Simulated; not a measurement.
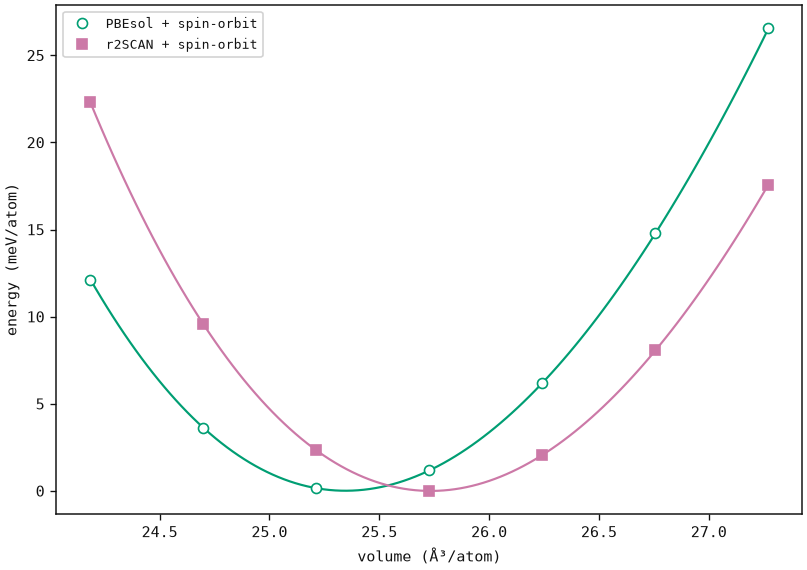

Caption: Energy against volume, with one curve for each functional, for InP (space group P6_3mc).

Settings that differ: PBEsol + spin-orbit: density cutoff 1680 eV, wave cutoff 420 eV; r2SCAN + spin-orbit: density cutoff 2000 eV, wave cutoff 500 eV.

The fitted equilibrium volumes, smallest first, are PBEsol + spin-orbit 25.346, r2SCAN + spin-orbit 25.734 Å³/atom. The fitted bulk moduli, smallest first, are PBEsol + spin-orbit 66.8, r2SCAN + spin-orbit 68.3 GPa.

Method: plane-wave DFT, spinors without magnetism; energies at scaled volumes of the given cell, shape and fractions fixed, counted from the fit's minimum, third-order Birch-Murnaghan fit. All runs: no spin polarisation.

| setting | value |
| --- | --- |
| k mesh | 7×7×4 |
| occupations | Fermi–Dirac |
| smearing width | 0.05 eV |
| potentials | built-in PAW |

Limits of the calculation: shape and atomic fractions are frozen while scaling, which makes layered, chain and framework solids too stiff.

Timing: 16 timed runs behind this (inputs of 4 atoms) took 26 s to 4.4 min of wall time each (median 34 s), on 2 threads of Arm Neoverse V1 or Intel Xeon at 2.5 GHz (Skylake/Cascade Lake). The hosts were shared, so the times are rough. The program was a development build.
